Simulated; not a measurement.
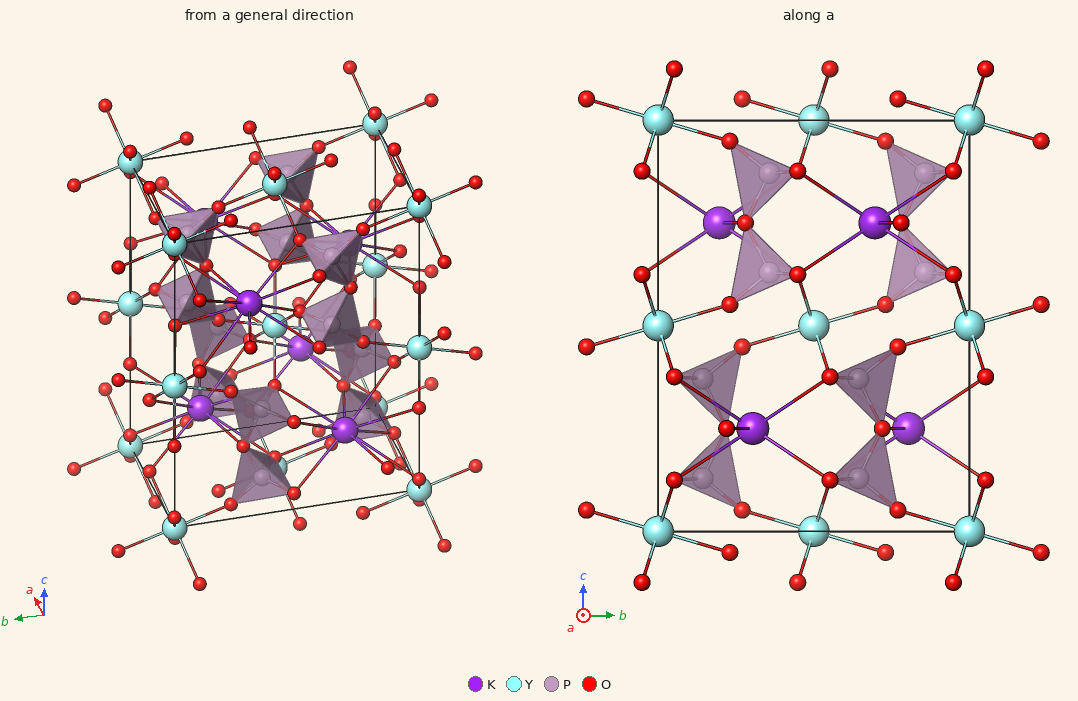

Polyhedral representation of a periodic structure, projected from a general direction and along the a axis. The parallelepiped is the conventional unit cell. Some neighbours outside the box are added.

The composition is KYP2O7.

### How many neighbours does P have, and of what kind?

Each P has four O in a distorted tetrahedral arrangement.

### How many neighbours does Y have, and of what kind?

Six O in an octahedral arrangement.

### How far does the bonding extend?

The bonds build a three-dimensional framework.

### What shapes are drawn, and how do they link up?

The polyhedra are PO4 tetrahedra; they share corners.

The structure was taken from a structure listed in the Materials Project. Earlier steps of the study may have refined or changed the cell and positions. The program was used for an electronic-structure calculation on it.

Time and hardware: the run behind this (22 atoms in its input) took 49 s (wall time) on one thread of Intel Xeon 6975P-C (Granite Rapids). The host was shared, so the time is rough. The program was a development build.
